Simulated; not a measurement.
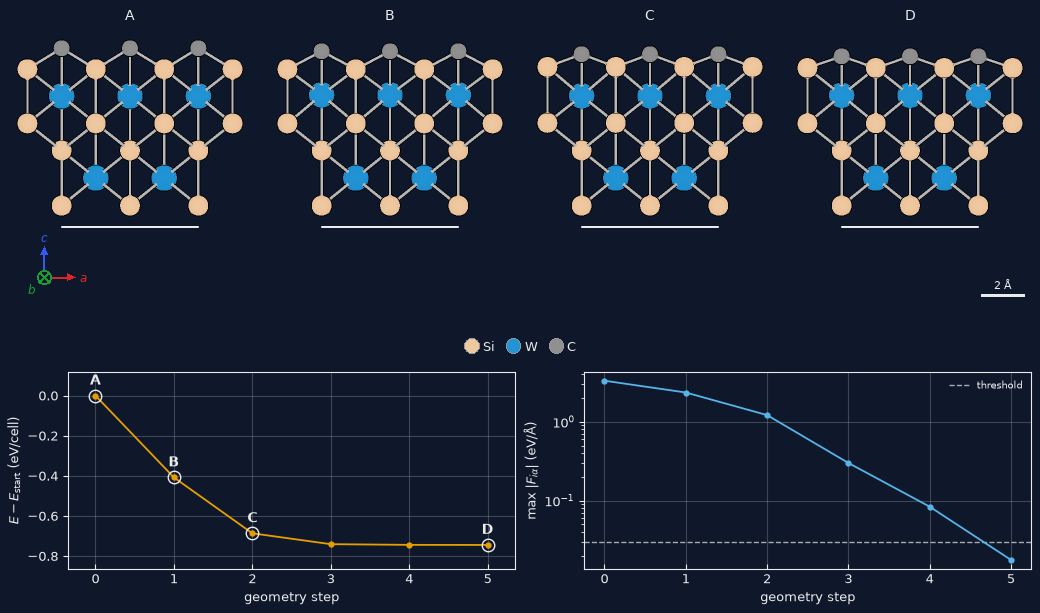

Frames of a constrained relaxation of a slab of composition Si4W2C (cut from the I4/mmm phase), marked on the history of the run. Style: ball-and-stick. Shown: the 2 × 2 repeat of the cell, outlined in the plane, without the vacuum, along the b axis.

Case: C put at a bridge Si-Si site. The slab is the (0 0 1) face of Si2W with C on it. 3 atoms are held fixed.

All numbers below come from DFT PBEsol, scalar-relativistic, plane waves, PAW.

The input:
```yaml
crystal:
  lattice:
    - [3.2024995621, 0.0, 0.0]
    - [0.0, 3.2024995621, 0.0]
    - [0.0, 0.0, 25.4948902205]
  atoms:
    - { symbol: Si, position: [0.0, 0.0, 0.3334001412] }
    - { symbol: W, position: [0.5, 0.5, 0.3841362679] }
    - { symbol: Si, position: [0.0, 0.0, 0.4348723945] }
    - { symbol: Si, position: [0.5, 0.5, 0.4844341095] }
    - { symbol: W, position: [0.0, 0.0, 0.5348591188] }
    - { symbol: Si, position: [0.5, 0.5, 0.5841633354] }
    - { symbol: C, position: [0.0, 0.5, 0.6226024105] }
basis:
  ecutwfc: 420
kpoints:
  mp_grid: { grid: [9, 9, 1] }
hamiltonian:
  xc: pbesol
scf:
  occupations: { method: gaussian, width: 0.1 }
output:
  forces: true
  eigenvalues: true
relax:
  adjacent_minimum: "off"
  f_tol: 0.03
  max_steps: 70
  constraints: [{ sites: [0, 1, 2] }]
efield:
  axis: 3
  dipole_correction: true
  ramp_width: 0.04
```

Run as
```bash
dft run input.yaml --threads 1 --pin off --max-ram 2560MiB --backend cpu --events-out ev --progress --plain --runs-dir out
```

Describe the path.

The largest move is that of C7, 0.38 Å along the normal (−c). By element the largest moves are C 0.38 Å, Si 0.06 Å, W 0.04 Å. The lattice vectors keep their values. Among the contacts that change: W5–C7 2.751 → 2.426 Å, Si6–C7 1.877 → 1.692 Å, Si4–Si6 2.543 → 2.596 Å, Si3–W5 2.549 → 2.585 Å. Bond angles that change, for instance: Si6–C7–Si6 117.1° → 142.4°, W5–C7–W5 71.2° → 82.6°, W5–C7–Si6 64.9° → 76.0°. The energy falls by 0.744 eV per cell of the calculation in 5 geometry steps. The largest force component left free by the constraints goes from 3.3 to 0.018 eV/Å. Cost: 90 s on 1 thread of Intel(R) Xeon(R) Platinum 8488C (Sapphire Rapids), on a shared host, peak memory 0.57 GiB. From step 0 to 1: C7 moves most (0.14 Å), energy −0.408 eV per cell of the calculation. From step 1 to 2: C7 moves most (0.14 Å), energy −0.278 eV per cell of the calculation. From step 2 to 5: C7 moves most (0.10 Å), energy −58.0 meV per cell of the calculation.

| step | E − E(0), meV/atom | largest force component, eV/Å |
| --- | --- | --- |
| 0 | 0.00 | 3.3256 |
| 1 | -58.27 | 2.3561 |
| 2 | -98.04 | 1.2183 |
| 3 | -105.78 | 0.3010 |
| 4 | -106.28 | 0.0839 |
| 5 | -106.33 | 0.0177 |

Limits of the set-up: the periodic images lie only 3.2 Å apart, so the values are limited by the cell's size.
